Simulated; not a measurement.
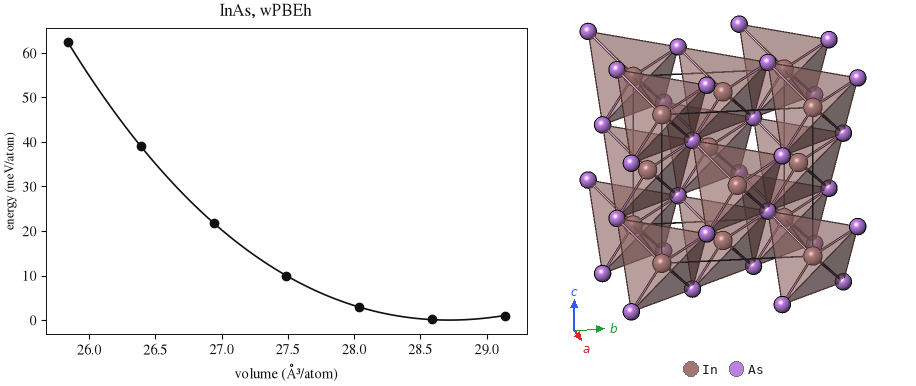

The picture above shows the energy against volume for InAs, space group F-43m (No. 216). The conventional cell is drawn beside the plot.

The given structure:
```cif
data_structure
_symmetry_space_group_name_H-M 'P 1'
_symmetry_Int_Tables_number 1
_cell_length_a 4.2681
_cell_length_b 4.2681
_cell_length_c 4.2681
_cell_angle_alpha 60.000
_cell_angle_beta 60.000
_cell_angle_gamma 60.000
_cell_volume 54.98
loop_
_atom_site_label
_atom_site_type_symbol
_atom_site_fract_x
_atom_site_fract_y
_atom_site_fract_z
_atom_site_occupancy
In1 In 0.00000 0.00000 0.00000 1
As1 As 0.75000 0.75000 0.75000 1
```

How it was computed, with an electronic-structure code: plane-wave DFT, no spin polarisation; energies at scaled volumes of the given cell, shape and fractions fixed, counted from the fit's minimum, third-order Birch-Murnaghan fit. Level: wPBEh.

k mesh 4×4×4; occupations Fermi–Dirac; smearing width 0.05 eV; potentials built-in PAW; wave cutoff 420 eV; density cutoff 1680 eV.

This calculation gives: equilibrium volume 28.72 Å³/atom and bulk modulus 55.6 GPa.

Now the level changes from wPBEh to r2SCAN50. The second calculation uses wave cutoff 500.0 eV. How do these quantities change?

The equilibrium volume falls from 28.72 to 27.48 Å³/atom (−4.3 %) and the bulk modulus rises from 55.6 to 70.3 GPa (+26 %).

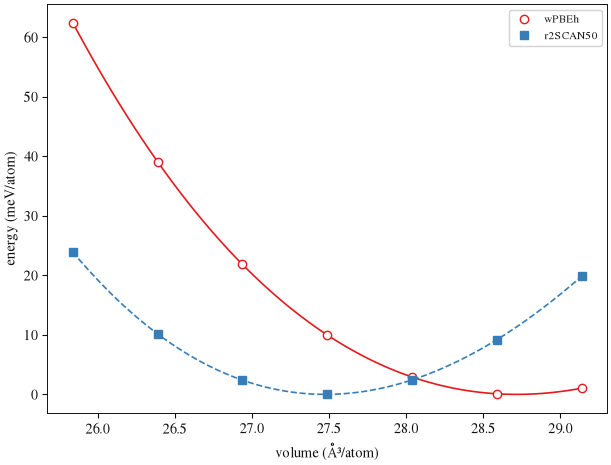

The two results together.

For both, limits of the calculation: coarse k mesh.

V0 and the bulk modulus come from third-order Birch–Murnaghan fits.

Wall times with 2 atoms in the input: wPBEh single point (7 runs), 9.7 to 10 s each; r2SCAN50 single point (7 runs), 15 to 21 s each; wPBEh equation of state, 69 s; r2SCAN50 equation of state, 2.1 min. They ran on 2 threads of Arm Neoverse V2. Each time covers all that its run computed. The hosts were shared, so the times are rough. The program was a development build.
